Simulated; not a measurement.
A series of calculations on GePd

Part 1: Relaxation

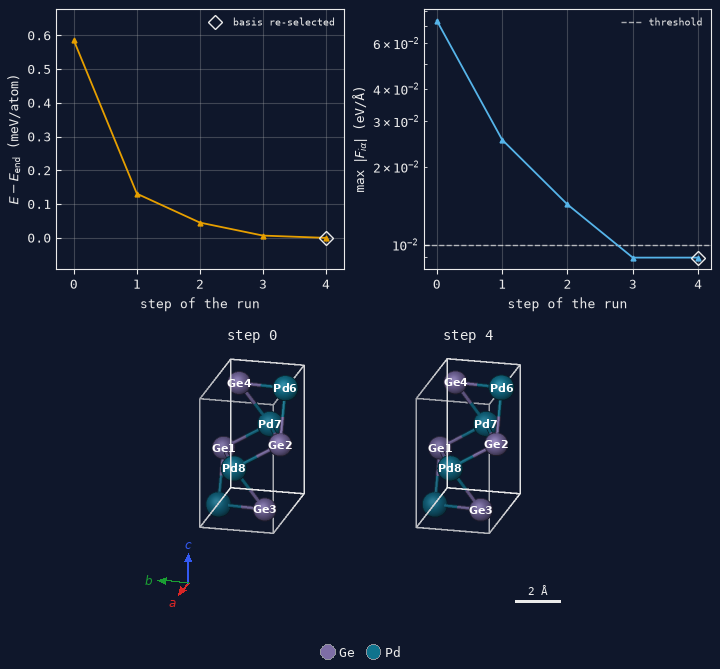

First and last geometry of a relaxation of solid GePd (set up in Pnma), with the history of the run. The picture is a ball-and-stick view of the cell of the calculation, seen from a free direction.

Case: volume × 0.88, shape and atoms relaxed.

Level of theory: DFT r2SCAN, scalar-relativistic, plane waves, PAW. Settings: plane-wave cutoff 500 eV; k-point mesh 6 × 10 × 6; occupations gaussian; smearing width 0.1 eV; no spin polarisation; cell relaxed at fixed volume; force threshold 0.01 eV/Å; at most 30 steps.

Read the history and describe the run.

It converged. The largest moves relative to the cell, 0.014 Å, are those of Ge atoms. Largest moves by element: Ge 0.014 Å, Pd 0.009 Å. The drawn cell changes at constant volume: a 5.574 → 5.595 Å (+0.4 %), b 3.370 → 3.344 Å (−0.8 %), c 6.047 → 6.071 Å (+0.4 %). Among the contacts that change: Ge–Ge 2.767 → 2.748 Å, Ge–Pd 2.421 → 2.431 Å, Ge–Pd 2.449 → 2.455 Å. The space group stays Pnma (No. 62). After 3 accepted moves (4 points after the start) the energy has fallen by 0.6 meV per atom. Largest force component: 0.073 eV/Å at the start, 0.0089 eV/Å at the end. Pressure: 24.63 GPa at the start and 24.27 GPa at the end. The SCF was repeated once at an unchanged geometry on a basis and grid sized afresh for the cell, which shifted the energy by less than 0.05 meV per atom at most. Cost: 2.2 min on 2 threads of Oxide Virtual Turin-like Processor (Zen 5) (shared host), peak memory 1.2 GiB.

Part 2: Relaxation

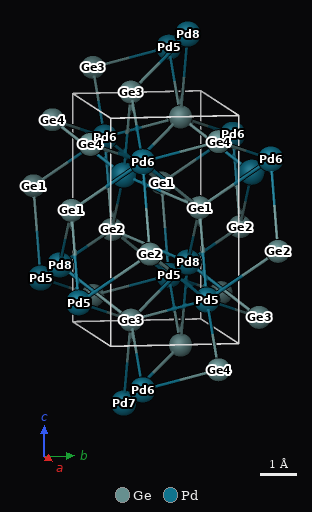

Solid GePd (set up in Pnma), before the relaxation. The picture is a ball-and-stick view of the cell of the calculation, seen slightly off an axis.

Case: volume × 1.10, shape and atoms relaxed.

Level of theory: DFT r2SCAN, scalar-relativistic, plane waves, PAW.

Input
```yaml
crystal:
  lattice:
    - [5.9697465288, 0.0, 0.0]
    - [0.0, 3.6719739619, 0.0]
    - [0.0, 0.0, 6.4764415752]
  atoms:
    - { symbol: Ge, position: [0.810000601, 0.75, 0.5782774962] }
    - { symbol: Ge, position: [0.189999399, 0.25, 0.4217225038] }
    - { symbol: Ge, position: [0.689999399, 0.25, 0.0782774962] }
    - { symbol: Ge, position: [0.310000601, 0.75, 0.9217225038] }
    - { symbol: Pd, position: [1.000519389, 0.75, 0.1939964374] }
    - { symbol: Pd, position: [-0.000519389, 0.25, 0.8060035626] }
    - { symbol: Pd, position: [0.499480611, 0.25, 0.6939964374] }
    - { symbol: Pd, position: [0.500519389, 0.75, 0.3060035626] }
basis:
  ecutwfc: 500
kpoints:
  mp_grid: { grid: [6, 10, 6] }
hamiltonian:
  xc: r2scan
scf:
  occupations: { method: gaussian, width: 0.1 }
output:
  forces: true
  stress: true
  eigenvalues: true
relax:
  adjacent_minimum: "off"
  f_tol: 0.01
  max_steps: 30
  cell: { stress_tol: 0.1, fix: [volume] }
```

Run as
```bash
dft run input.yaml --threads 2 --pin off --max-ram 5120MiB --backend cpu --events-out ev --progress --plain --runs-dir out
```

> Where does the relaxation end?

After 3 accepted moves (4 points after the start) the energy has fallen by 0.8 meV per atom. The largest force component goes from 0.071 to 0.0013 eV/Å. Pressure: −10.44 GPa at the start and −10.06 GPa at the end. The SCF was repeated once at an unchanged geometry on a basis and grid sized afresh for the cell, which shifted the energy by less than 0.05 meV per atom at most. The largest moves relative to the cell, 0.023 Å, are those of Pd5, Pd6, Pd7 and Pd8. Pd7 goes along [−2 0 1]. Largest moves by element: Pd 0.023 Å, Ge 0.020 Å. The drawn cell changes at constant volume: a 5.970 → 5.946 Å (−0.4 %), b 3.672 → 3.692 Å (+0.5 %), c 6.476 → 6.468 Å (−0.1 %). Near-neighbour distances that change, for instance: Ge1–Pd8 2.554 → 2.536 Å, Ge1–Pd5 2.736 → 2.747 Å, Ge1–Pd6 2.613 → 2.602 Å, Ge1–Pd7 2.715 → 2.719 Å. The space group stays Pnma (No. 62). Cost: 3 min on 2 threads of Oxide Virtual Turin-like Processor (Zen 5), with other jobs on the host, peak memory 1.3 GiB.

Part 3: A change

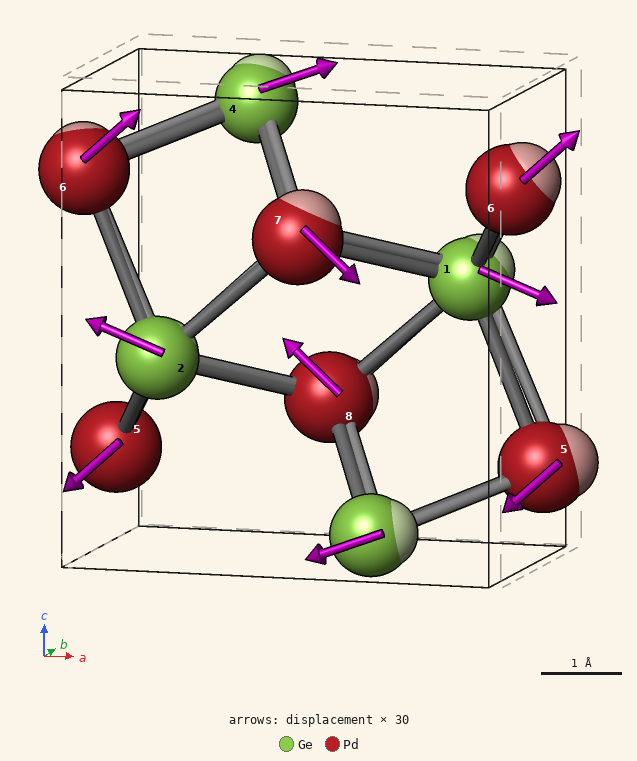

Crystalline GePd (set up in Pnma), drawn pale, and a changed version of it, drawn solid. The purple arrows show how the atoms are displaced (without the part that the change of the cell carries along), magnified 30 times. The picture is a ball-and-stick view of the cell of the calculation, seen slightly off an axis.

Computed with DFT r2SCAN, scalar-relativistic, plane waves, PAW. Set-up: plane-wave cutoff 500 eV; k-point mesh 6 × 10 × 6; occupations gaussian; smearing width 0.1 eV; no spin polarisation.

### What was done to the structure, and with what result?

The volume is changed by −9.0 %. The cell's shape and the atoms are relaxed at that volume. The energy rises by 67.4 meV per atom. Pressure: 0.0 GPa before, 16.4 GPa after. The drawn cell changes as follows: a 5.798 → 5.636 Å (−2.8 %), b 3.543 → 3.407 Å (−3.8 %), c 6.283 → 6.115 Å (−2.7 %); the volume changes by −9.0 %. The largest moves relative to the cell, 0.037 Å, are those of Ge atoms. By element the largest moves are Ge 0.037 Å, Pd 0.034 Å. Some distances before and after: Ge–Pd 2.645 → 2.560 Å, Ge–Pd 2.628 → 2.547 Å, Ge–Pd 2.542 → 2.476 Å, Ge–Pd 2.495 → 2.448 Å. The space group stays Pnma (No. 62).
